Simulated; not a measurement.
## Run report: Si3N, geometry relaxation (part 2 of 2)

The same run, continued: Si3N (slab, 8 atoms in the cell); DFT PBEsol, scalar-relativistic, plane waves, PAW, no spin polarisation; cutoff 420 eV, 9×9×1 k-mesh, Gaussian smearing of 0.05 eV. The structure derives from a Materials Project entry. The input holds or restrains some coordinates. It belongs to a series of runs on one base structure; here: N2 put at a hollow Si-Si site.

Geometry of the input (Å; fractional positions):
```
3.8249  0.0000  0.0000
-1.9124  3.3125  0.0000
0.0000  0.0000  27.2211
Si 0.6667  0.3333  0.3123
Si 0.3333  0.6667  0.3415
Si 0.3333  0.6667  0.4284
Si 0.6667  0.3333  0.4564
Si 0.6667  0.3333  0.5443
Si 0.3333  0.6667  0.5690
N  0.0000  0.0000  0.5550
N  0.0000  0.0000  0.5954
```

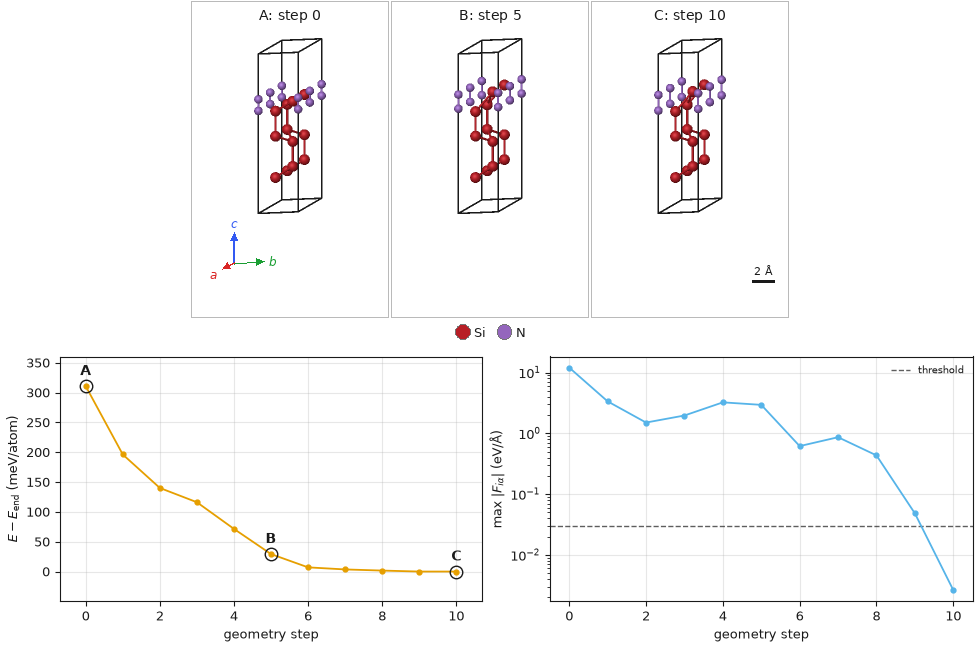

Fig. 1: Frames of the restrained relaxation (ball-and-stick view of the 2 × 1 repeat of the cell, with the vacuum cut short, seen slightly off an axis) above the curves, on which the letters mark them (the first geometry is step 0 here and step 1 in the log).

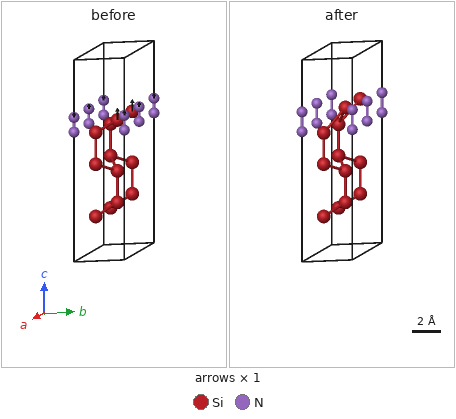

Fig. 2: Before (left) and after (right) the restrained relaxation, at one scale (ball-and-stick view of the 2 × 1 repeat of the cell, with the vacuum cut short, seen slightly off an axis). The black arrows give the displacements, at true length. Over 10 geometry steps the energy falls by 311 meV per atom. Largest force component left free by the constraints: 12 eV/Å at the start, 0.0026 eV/Å at the end. Si6 moves most: 0.94 Å. Largest moves by element: Si 0.94 Å, N 0.42 Å. The cell stays as it was. Among the contacts that change: Si5–Si6 2.308 → 2.752 Å, N7–N8 1.100 → 1.491 Å, Si4–Si5 2.393 → 2.351 Å. Among the angles that change: Si6–Si5–Si6 111.9° → 88.1°, Si4–Si5–Si6 106.9° → 126.6°. (Atoms are counted from 1 in the order of the input.)

```
WARN: The output density's exchange-correlation potential varies sharply where the density is thin. Do not read a vacuum level from v_tot or v_xc, or from such a field of the output density. On a cell that repeats whose density bears no net charge and no dipole along the vacuum's axis use v_es (v_loc + v_h of the components); under efield.dipole_correction with no amplitude use v_es + v_field, which holds any external_charges[].barrier, or the levels of the report's work_function block, which leave it out; under a non-zero efield.amplitude the vacuum is tilted and has no level; on a cell that repeats and bears such a dipole with no correction it is tilted too, and efield.dipole_correction with no amplitude gives each side of its ramp a level where efield: is served; in a cell that repeats whose density bears a net charge (total_charge, or a fill off its count) it is curved and has none; of a slab under crystal.periodic whose density bears no net charge use v_es, which has a level on each side, short of where the two are joined; of another it falls or rises all the way out and has none; of a slab beside external_charges read slab_vacuum_level instead, which it has where they leave it neutral. The grid or the basis barely resolves most such structure, and the values can differ between equally converged runs; as a rule a tighter scf.convergence.dr2_threshold does not remove it. Where the density itself ripples (under the LDA too) a higher basis.ecutwfc lessens it. The files hold the spikes' plane waves up to the density's cutoff. Files: v_tot_of_output_density and the like, and their columns of v_z.tsv (output.write_potential); v_xc_of_output_density and the like, and their columns of v_comp_z.tsv (output.write_potential_components). Measured: with its Gaussian average of σ = 0.25 Å subtracted twice, the exchange-correlation potential is over 0.1 eV at 1 of the grid points where the equally averaged density (valence and model cores) is under 1e-3 e/Å³, and 0.102 eV at the most among them, at an averaged density of 9.4e-9 e/Å³. The input density's (outcome.potential() and, of a run that writes arrays, v_tot and v_xc) is over 0.1 eV, so measured, at 31 points of its own thin density, 0.118 eV at the most. See output.write_potential in the manual, Limitations
SCF converged after 6 iterations
Free energy (F): -4480.322157 eV
Harris-Foulkes:  -4480.322157 eV  (|F-HF|=6.99e-9)
Internal energy: -4480.314467 eV  (E = F + TS)
E sigma→0 (E₀):  -4480.318312 eV
Entropy (-TS):   -0.007690 eV (-0.961 meV/atom)
Fermi energy:    -0.219231 eV
Dipole field:    D = 0.027299 V/Å  (p = 0.052031 e·Å, saw-weighted, corrected)
Work function:   Φ+ = 4.1459 eV   Φ− = 4.8890 eV
Levels:          The Fermi level and band energies are counted from a zero that moves with the ramp; work functions are not
--- Per-component energies (eV) ---
  E_band       = -211.928844
  E_kinetic    = 484.838734
  E_local      = -15548.897173  (includes V_loc(G=0)·N_el)
  E_nonlocal   = 246.871826
  E_hartree    = 7539.968615
  E_xc         = -441.693413
  E_vxc        = -425.571867  (∫ρ·V_xc dr)
  E_paw        = -3233.907770  (= ΣΔE_a)
  E_vpaw       = -48.253166  (= ΣTr[D̂ρ^β])
  E_aug_tail   = 0.000204  (compensation charges beyond the density's cutoff)
  E_efield     = 0.000710  (sawtooth field / dipole correction)
  E_vefield    = -0.850197  (∫n·V_field dr)
  E_ewald      = 6472.258239
  E_core_change = 0.245562  (= ΣΔE_core)
  E_smearing   = -0.007690  (= −TS)
  E_closure    = -0.000000  (closes the sum)
  Σ components = -4480.322157   (vs F -4480.322157, Δ=0.00e0)
--- Forces (eV/Å), atoms counted from 1 ---
  atom   1  Si     0.00000000    -0.00000000     0.55044849
  atom   2  Si     0.00000000     0.00000000    -0.81238620
  atom   3  Si    -0.00000000     0.00000000     0.26496505
  atom   4  Si     0.00000000    -0.00000000    -0.00263731
  atom   5  Si     0.00000000    -0.00000000    -0.00125485
  atom   6  Si    -0.00000000     0.00000000     0.00138420
  atom   7  N     -0.00000000     0.00000000    -0.00089213
  atom   8  N      0.00000000    -0.00000000     0.00053508
  max |Σ_I F_I| component: 1.62e-4 eV/Å
--- Band table (eV; the first three rows and the last of 12) ---
  k-point 0: bands = ["-19.4661", "-12.4839", "-11.6162", "-10.4263", "-8.1574", "-6.1352", "-6.1352", "-5.9194", "-4.5673", "-3.5022", "-1.7927", "-1.7927", "-1.1419", "-1.1419", "-0.9512", "-0.2339", "-0.2339", "0.3353", "0.6901", "0.6901", "1.4134", "2.5253", "2.5428", "2.5428", "2.9492"]
  k-point 1: bands = ["-19.4181", "-12.3975", "-11.4896", "-10.2937", "-8.5099", "-6.4395", "-6.2643", "-5.5335", "-4.2312", "-3.7962", "-2.2529", "-2.0522", "-1.8539", "-1.3688", "-1.2110", "-0.4843", "-0.3837", "0.1126", "0.3425", "0.9319", "1.8894", "2.7074", "2.9956", "3.1700", "3.2498"]
  k-point 2: bands = ["-19.2919", "-12.1658", "-11.1154", "-9.9402", "-9.1968", "-6.5920", "-6.5532", "-5.4896", "-4.5699", "-3.6162", "-3.4417", "-3.0049", "-2.1446", "-1.9100", "-1.7072", "-0.9690", "-0.7626", "-0.0181", "0.7601", "1.5098", "1.6676", "2.5872", "3.1867", "3.7864", "3.8126"]
  k-point 11: bands = ["-18.9599", "-11.4871", "-9.8593", "-9.6831", "-8.8339", "-8.0943", "-7.2363", "-6.8595", "-5.5049", "-4.8388", "-4.6557", "-4.3598", "-3.6633", "-2.6548", "-1.9408", "-0.5228", "-0.1537", "0.1678", "0.9953", "1.9413", "2.0505", "2.6902", "3.9143", "4.1718", "4.9887"]
--- Relaxed structure (11 steps of the walk, 11 accepted, 0 SCFs on fresh bases) ---
  F+E_penalty+E_count = -4480.32215723 eV   max|allowed force component| = 2.637e-3 eV/Å
  atoms:
    - { symbol: Si, position: [0.6666666666666666, 0.3333333333333333, 0.3122574063] }
    - { symbol: Si, position: [0.3333333333333333, 0.6666666666666666, 0.3415299163] }
    - { symbol: Si, position: [0.3333333333333333, 0.6666666666666666, 0.42842268850000004] }
    - { symbol: Si, position: [0.6666666666666666, 0.3333333333333333, 0.4567009870721229] }
    - { symbol: Si, position: [0.6666666666666666, 0.3333333333333333, 0.5430704560551277] }
    - { symbol: Si, position: [0.3333333333333333, 0.6666666666666666, 0.6033779834075815] }
    - { symbol: N, position: [-2.9330657163658343e-19, -5.838440955993425e-33, 0.5561301161910183] }
    - { symbol: N, position: [-4.07781196671405e-18, 2.795668407973616e-33, 0.6109091031066266] }
```

Trajectory as extended XYZ (Å, eV, eV/Å), 11 frames, from step=1 to step=11:
```
8
Lattice="3.8249 0.0000 0.0000 -1.9124 3.3125 0.0000 0.0000 0.0000 27.2211" Properties=species:S:1:pos:R:3:forces:R:3 step=1 energy=-4477.83615
Si    1.9124    1.1041    8.5000    0.0000   0.0000   0.5064
Si    0.0000    2.2083    9.2968    0.0000   0.0000  -0.6333
Si    0.0000    2.2083   11.6622    0.0000   0.0000   0.0452
Si    1.9124    1.1041   12.4243    0.0000   0.0000  -0.1525
Si    1.9124    1.1041   14.8176    0.0000   0.0000  -1.9482
Si    0.0000    2.2083   15.4882    0.0000   0.0000   0.8723
N     0.0000    0.0000   15.1082    0.0000   0.0000 -10.7213
N     0.0000    0.0000   16.2082    0.0000   0.0000  12.0318
8
Lattice="3.8249 0.0000 0.0000 -1.9124 3.3125 0.0000 0.0000 0.0000 27.2211" Properties=species:S:1:pos:R:3:forces:R:3 step=2 energy=-4478.75237
Si    1.9124    1.1041    8.5000    0.0000   0.0000   0.4670
Si    0.0000    2.2083    9.2968    0.0000   0.0000  -0.7202
Si    0.0000    2.2083   11.6622    0.0000   0.0000  -0.0252
Si    1.9124    1.1041   12.3970    0.0000   0.0000   0.1092
Si    1.9124    1.1041   14.7854    0.0000   0.0000  -1.5833
Si    0.0000    2.2083   15.6077    0.0000   0.0000   1.3236
N     0.0000    0.0000   15.2165    0.0000   0.0000  -2.9238
N     0.0000    0.0000   16.4029    0.0000   0.0000   3.3510
8
Lattice="3.8249 0.0000 0.0000 -1.9124 3.3125 0.0000 0.0000 0.0000 27.2211" Properties=species:S:1:pos:R:3:forces:R:3 step=3 energy=-4479.20114
Si    1.9124    1.1041    8.5000    0.0000   0.0000   0.4806
Si    0.0000    2.2083    9.2968    0.0000   0.0000  -0.7985
Si    0.0000    2.2083   11.6622    0.0000   0.0000  -0.1423
Si    1.9124    1.1041   12.3753    0.0000   0.0000  -0.3393
Si    1.9124    1.1041   14.6649    0.0000   0.0000   0.1109
Si    0.0000    2.2083   15.8041    0.0000   0.0000   1.1082
N     0.0000    0.0000   15.2935    0.0000   0.0000  -1.5026
N     0.0000    0.0000   16.5319    0.0000   0.0000   1.0827
8
Lattice="3.8249 0.0000 0.0000 -1.9124 3.3125 0.0000 0.0000 0.0000 27.2211" Properties=species:S:1:pos:R:3:forces:R:3 step=4 energy=-4479.39252
Si    1.9124    1.1041    8.5000    0.0000   0.0000   0.4824
Si    0.0000    2.2083    9.2968    0.0000   0.0000  -0.7089
Si    0.0000    2.2083   11.6622    0.0000   0.0000   0.1789
Si    1.9124    1.1041   12.4352    0.0000   0.0000  -0.2408
Si    1.9124    1.1041   14.7665    0.0000   0.0000  -0.1404
Si    0.0000    2.2083   16.0041    0.0000   0.0000   1.2029
N     0.0000    0.0000   15.3612    0.0000   0.0000  -1.9628
N     0.0000    0.0000   16.6188    0.0000   0.0000   1.1889
8
Lattice="3.8249 0.0000 0.0000 -1.9124 3.3125 0.0000 0.0000 0.0000 27.2211" Properties=species:S:1:pos:R:3:forces:R:3 step=5 energy=-4479.75001
Si    1.9124    1.1041    8.5000    0.0000   0.0000   0.5728
Si    0.0000    2.2083    9.2968    0.0000   0.0000  -0.7587
Si    0.0000    2.2083   11.6622    0.0000   0.0000   0.1759
Si    1.9124    1.1041   12.4325    0.0000   0.0000  -0.1800
Si    1.9124    1.1041   14.7629    0.0000   0.0000   0.2485
Si    0.0000    2.2083   16.1990    0.0000   0.0000   1.3212
N     0.0000    0.0000   15.3400    0.0000   0.0000  -3.2299
N     0.0000    0.0000   16.6420    0.0000   0.0000   1.8507
8
Lattice="3.8249 0.0000 0.0000 -1.9124 3.3125 0.0000 0.0000 0.0000 27.2211" Properties=species:S:1:pos:R:3:forces:R:3 step=6 energy=-4480.08785
Si    1.9124    1.1041    8.5000    0.0000   0.0000   0.5990
Si    0.0000    2.2083    9.2968    0.0000   0.0000  -0.7633
Si    0.0000    2.2083   11.6622    0.0000   0.0000   0.2416
Si    1.9124    1.1041   12.4407    0.0000   0.0000  -0.1615
Si    1.9124    1.1041   14.7742    0.0000   0.0000   0.5466
Si    0.0000    2.2083   16.3935    0.0000   0.0000   0.6775
N     0.0000    0.0000   15.3148    0.0000   0.0000  -2.9368
N     0.0000    0.0000   16.6659    0.0000   0.0000   1.7965
8
Lattice="3.8249 0.0000 0.0000 -1.9124 3.3125 0.0000 0.0000 0.0000 27.2211" Properties=species:S:1:pos:R:3:forces:R:3 step=7 energy=-4480.26584
Si    1.9124    1.1041    8.5000    0.0000   0.0000   0.5575
Si    0.0000    2.2083    9.2968    0.0000   0.0000  -0.7842
Si    0.0000    2.2083   11.6622    0.0000   0.0000   0.4026
Si    1.9124    1.1041   12.4550    0.0000   0.0000  -0.0834
Si    1.9124    1.1041   14.8147    0.0000   0.0000   0.0445
Si    0.0000    2.2083   16.5887    0.0000   0.0000  -0.6086
N     0.0000    0.0000   15.1820    0.0000   0.0000  -0.1467
N     0.0000    0.0000   16.6307    0.0000   0.0000   0.6158
8
Lattice="3.8249 0.0000 0.0000 -1.9124 3.3125 0.0000 0.0000 0.0000 27.2211" Properties=species:S:1:pos:R:3:forces:R:3 step=8 energy=-4480.29364
Si    1.9124    1.1041    8.5000    0.0000   0.0000   0.5453
Si    0.0000    2.2083    9.2968    0.0000   0.0000  -0.7983
Si    0.0000    2.2083   11.6622    0.0000   0.0000   0.2919
Si    1.9124    1.1041   12.4352    0.0000   0.0000   0.0482
Si    1.9124    1.1041   14.7959    0.0000   0.0000  -0.0449
Si    0.0000    2.2083   16.4916    0.0000   0.0000  -0.2202
N     0.0000    0.0000   15.1718    0.0000   0.0000  -0.6857
N     0.0000    0.0000   16.6069    0.0000   0.0000   0.8624
8
Lattice="3.8249 0.0000 0.0000 -1.9124 3.3125 0.0000 0.0000 0.0000 27.2211" Properties=species:S:1:pos:R:3:forces:R:3 step=9 energy=-4480.30891
Si    1.9124    1.1041    8.5000    0.0000   0.0000   0.5465
Si    0.0000    2.2083    9.2968    0.0000   0.0000  -0.8172
Si    0.0000    2.2083   11.6622    0.0000   0.0000   0.2356
Si    1.9124    1.1041   12.4274    0.0000   0.0000  -0.0467
Si    1.9124    1.1041   14.7662    0.0000   0.0000   0.4331
Si    0.0000    2.2083   16.4377    0.0000   0.0000   0.0895
N     0.0000    0.0000   15.1828    0.0000   0.0000  -0.1990
N     0.0000    0.0000   16.6780    0.0000   0.0000  -0.2433
8
Lattice="3.8249 0.0000 0.0000 -1.9124 3.3125 0.0000 0.0000 0.0000 27.2211" Properties=species:S:1:pos:R:3:forces:R:3 step=10 energy=-4480.32204
Si    1.9124    1.1041    8.5000    0.0000   0.0000   0.5508
Si    0.0000    2.2083    9.2968    0.0000   0.0000  -0.8080
Si    0.0000    2.2083   11.6622    0.0000   0.0000   0.2706
Si    1.9124    1.1041   12.4335    0.0000   0.0000  -0.0150
Si    1.9124    1.1041   14.7841    0.0000   0.0000  -0.0076
Si    0.0000    2.2083   16.4231    0.0000   0.0000   0.0162
N     0.0000    0.0000   15.1400    0.0000   0.0000  -0.0482
N     0.0000    0.0000   16.6281    0.0000   0.0000   0.0427
8
Lattice="3.8249 0.0000 0.0000 -1.9124 3.3125 0.0000 0.0000 0.0000 27.2211" Properties=species:S:1:pos:R:3:forces:R:3 step=11 energy=-4480.32216
Si    1.9124    1.1041    8.5000    0.0000   0.0000   0.5504
Si    0.0000    2.2083    9.2968    0.0000   0.0000  -0.8124
Si    0.0000    2.2083   11.6622    0.0000   0.0000   0.2650
Si    1.9124    1.1041   12.4319    0.0000   0.0000  -0.0026
Si    1.9124    1.1041   14.7830    0.0000   0.0000  -0.0013
Si    0.0000    2.2083   16.4246    0.0000   0.0000   0.0014
N     0.0000    0.0000   15.1385    0.0000   0.0000  -0.0009
N     0.0000    0.0000   16.6296    0.0000   0.0000   0.0005
```

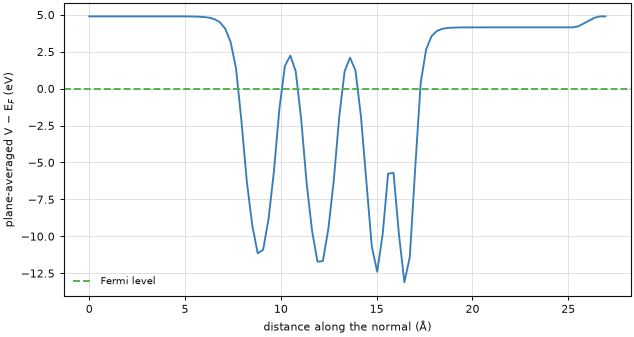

Fig. 3: Plane average of the electrostatic potential energy of an electron across the cell, from the Fermi level. The vacuum level lies 4.15 eV above the Fermi level on the upper side and 4.89 eV on the lower.

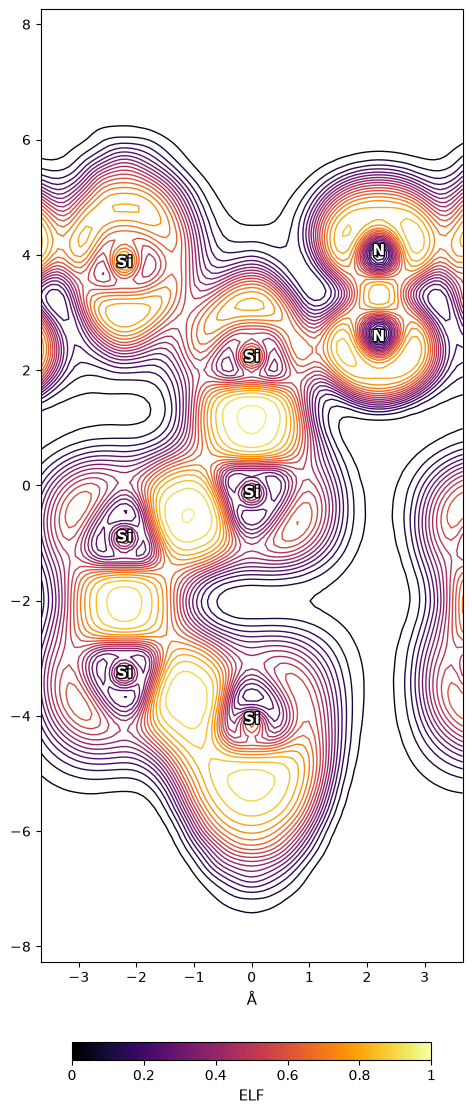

Fig. 4: ELF on the (110) plane of the calculation cell, a cut from vacuum to vacuum. Atoms in the plane: Si and N. N–N (1.49 Å): the ELF peaks at about 0.85 between the atoms, which marks a shared electron pair. In a PAW calculation such maps are meaningful between the atoms, not at the nuclei.

Results in brief:

- outcome: converged under the restraints of the input
- electrons treated: 34
- free energy: −4480.3222 eV
- work function, top face: 4.15 eV
- work function, bottom face: 4.89 eV
- Fermi energy: −0.219 eV
- gap on the k-point mesh: none (metallic)
- final volume: 344.89 Å³
- work function (upper face): 4.15 eV
- largest force (length of the vector) at the end, held atoms and coordinates included: 0.812 eV/Å
- hardware: 1 thread of AMD EPYC (Zen 5), 64 GiB of memory available, shared host
- wall time: 59 s
- peak memory: 0.55 GiB

Remarks:

The electronic state found may not be the lowest one. Notes on the run: the exchange-correlation potential is rough where the density is thin.
